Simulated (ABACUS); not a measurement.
# Energy of KTaO3 along an even scaling of the cell

System: KTaO3 (Pm-3m, 5 atoms in the cell).
Method: Kohn-Sham DFT of a periodic cell, PBEsol, PseudoDojo NC SR 0.4.1 PBEsol standard, no spin polarisation (ABACUS 3.10.1).

The 7 runs differ only in the geometry, by an even scaling of the cell at fixed fractional positions. The structure derives from an entry of the Crystallography Open Database.

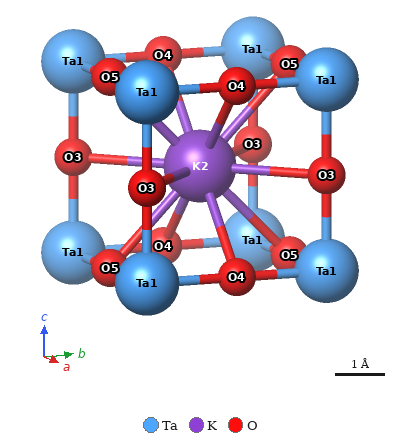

Figure 1. The structure of run 4 (ball-and-stick view of the cell of the calculation, seen slightly off an axis; atoms are numbered from 1 in the order of the input). An atom can appear more than once, as a periodic image.

## Input of run 4
```
INPUT_PARAMETERS
suffix              KTaO3
calculation         scf
basis_type          pw
pseudo_dir          ./
symmetry            1
dft_functional      pbesol
ecutwfc             84
pseudo_rcut         7
nspin               1
nbands              24
ks_solver           dav
smearing_method     fd
smearing_sigma      0.00367493
scf_thr             1e-08
scf_nmax            100
mixing_type         broyden
mixing_beta         0.7
cal_force           1
cal_stress          1
kpar                4
```

## File STRU of run 4
```
ATOMIC_SPECIES
Ta 180.9479 Ta.upf
K 39.0983 K.upf
O 15.9990 O.upf

LATTICE_CONSTANT
1.8897261246

LATTICE_VECTORS
3.9883000000 0.0000000000 0.0000000000
0.0000000000 3.9883000000 0.0000000000
0.0000000000 0.0000000000 3.9883000000

ATOMIC_POSITIONS
Direct

Ta
0.0
1
0.0000000000 0.0000000000 0.0000000000 1 1 1

K
0.0
1
0.5000000000 0.5000000000 0.5000000000 1 1 1

O
0.0
3
0.0000000000 0.0000000000 0.5000000000 1 1 1
0.0000000000 0.5000000000 0.0000000000 1 1 1
0.5000000000 0.0000000000 0.0000000000 1 1 1
```

## File KPT of run 4
```
K_POINTS
0
Gamma
7 7 7 0 0 0
```

Command:
```bash
OMP_NUM_THREADS=1 mpirun -np 4 abacus > log
```

Run 5 differs from it as follows:
```diff
-3.9883000000 0.0000000000 0.0000000000
-0.0000000000 3.9883000000 0.0000000000
-0.0000000000 0.0000000000 3.9883000000
+4.0147133525 0.0000000000 0.0000000000
+0.0000000000 4.0147133525 0.0000000000
+0.0000000000 0.0000000000 4.0147133525
```

## Results, with one run withheld

| run | volume per atom (Å³) | free energy per atom, from the lowest run given (meV) | pressure (GPa) | gap on the mesh (eV) |
| --- | --- | --- | --- | --- |
| 1 | 11.927 | 23.30 | 12.20 | 2.34 |
| 2 | 12.180 | 8.08 | 7.05 | 2.30 |
| 3 | 12.434 | 0.58 | 2.43 | 2.25 |
| 4 | 12.688 | 0.00 | −1.70 | 2.21 |
| 5 | 12.942 | ? | ? | ? |
| 6 | 13.196 | 16.80 | −8.72 | 2.12 |
| 7 | 13.449 | 32.94 | −11.68 | 2.07 |

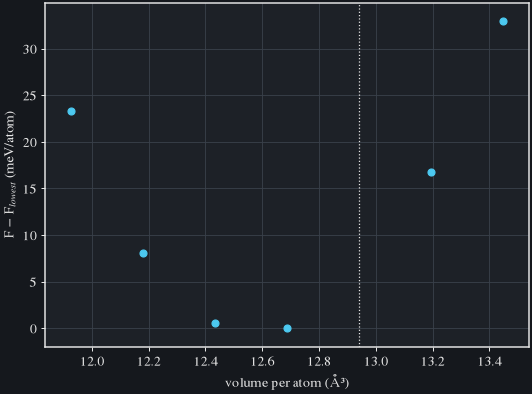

Figure 2. Free energy per atom of the runs given; the dotted line marks run 5.

Estimate the energy of run 5 from the others.

A cubic polynomial in V^(−2/3) (the Birch–Murnaghan form), fitted to the 6 runs given, misses them by at most 0.02 meV per atom. With x = V^(−2/3) − 0.18442 Å⁻², it reads F = −0.46625 − 451.04 x + 5.2422e+05 x² + 6.3525e+05 x³ (meV per atom). At run 5 it gives 5.62 meV per atom, and the run itself gives 5.62. The slope of the fit gives a pressure −dF/dV of −5.37 GPa there, and the run prints −5.40 GPa. The fit has its minimum at 12.583 Å³ per atom, where V d²F/dV² gives 203 GPa: the bulk modulus at this level, since symmetry fixes the shape and the positions. The gap on the mesh goes, without turning, from 2.34 eV in run 1 to 2.07 eV in run 7; run 5 has 2.16 eV. These are gaps of this functional on this mesh, which can miss the band edges; they aren't the measured gap.

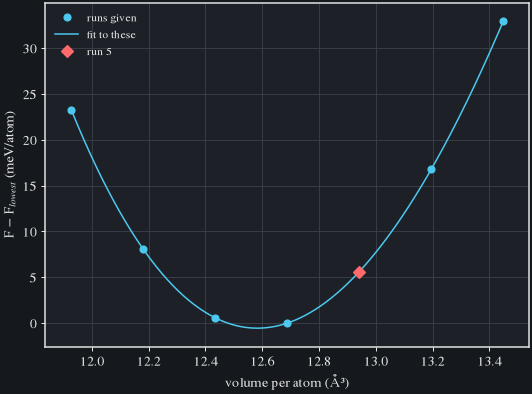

Figure 3. The fit and the withheld run.

## Some lines of the output (run 5)
```
[...]
 E_Fermi        0.8377343430         11.3979604752
 E_Fermi        0.7861180143         10.6956842947
 E_Fermi        0.6922914670         9.4191086277
 E_Fermi        0.6886834339         9.3700188188
 E_Fermi        0.6928580444         9.4268173084
 E_Fermi        0.6934170227         9.4344225994
 E_Fermi        0.6934787290         9.4352621568
 E_Fermi        0.6934681092         9.4351176666
 E_KS(sigma->0) -289.5886610957      -3940.0558670922
 E_Fermi        0.6934700129         9.4351435675
 final etot is -3940.0558671 eV
 EFERMI = 9.4351435675 eV
 TOTAL-PRESSURE: -54.030730 KBAR
 !FINAL_ETOT_IS -3940.0558670922646343 eV
```

Notes: Spin–orbit coupling is left out, which matters for Ta.

Run times: 7 timed runs behind this (PBEsol equation of state; inputs of 5 atoms) took 5.7 to 6.1 s of wall time each (median 6 s), on 4 MPI ranks of AMD EPYC 9R45 (Zen 5). The hosts were shared with other jobs, which can slow a run.
